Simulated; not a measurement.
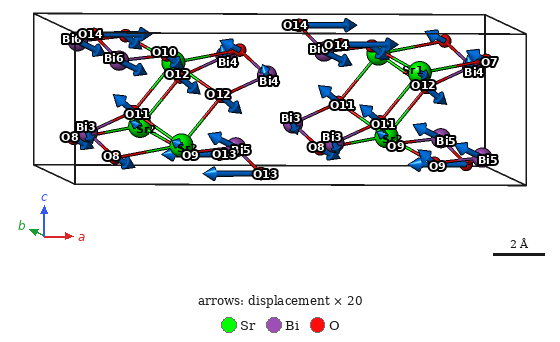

A relaxation of solid SrBi$_{2}$O$_{4}$ (built on the database structure type). The starting structure is drawn; blue arrows show the displacements (the part carried along by the change of the cell is left out), magnified 20 times.

A ball-and-stick model of the conventional cell (2 times the calculation's cell), seen slightly off an axis. Lengths and directions refer to the drawn axes.

Method: DFT, r2SCAN+rVV10, plane waves, PAW. Settings: plane-wave cutoff 500 eV; k-point mesh 6 × 6 × 4; occupations fermi dirac; smearing width 0.02 eV; no spin polarisation; cell and atoms relaxed; force threshold 0.005 eV/Å.

**Which element moves most?**

Oxygen: up to 0.13 Å, against 0.07 Å for bismuth.

**Describe the change and its energy.**

The energy falls by 4.6 meV per atom in 8 accepted moves (9 points after the start). Largest force component: 0.45 eV/Å at the start, 0.0016 eV/Å at the end. Pressure: −2.40 GPa at the start and 0.00 GPa at the end. The SCF was repeated once at an unchanged geometry on a basis and grid sized afresh for the cell, which shifted the energy by 0.1 meV per atom at most. The largest moves relative to the cell, 0.13 Å, are those of O13 and O14. O14 goes along +a. Largest moves by element: O 0.13 Å, Bi 0.07 Å, Sr 0.02 Å. The drawn cell changes as follows: a 19.212 → 19.223 Å (+0.1 %), b 4.364 → 4.328 Å (−0.8 %), c 6.071 → 5.990 Å (−1.3 %), β 94.3° → 93.5°; the volume changes by −2.0 %. Some distances before and after: Sr1–O7 2.830 → 2.776 Å, Sr1–O10 2.588 → 2.554 Å, Bi3–O14 2.171 → 2.140 Å, Bi3–O11 2.057 → 2.036 Å. Among the angles between lasting bonds that change: Sr1–O11–Bi3 152.7° → 157.2°. The space group stays C2/m (No. 12).

Time and hardware: the r2SCAN+rVV10 relaxation behind this (14 atoms in its input) took 2.9 min of wall time on one NVIDIA H100 GPU, with 2 threads of AMD EPYC 7R13 (Zen 3). The host was shared, and the program was a development build.
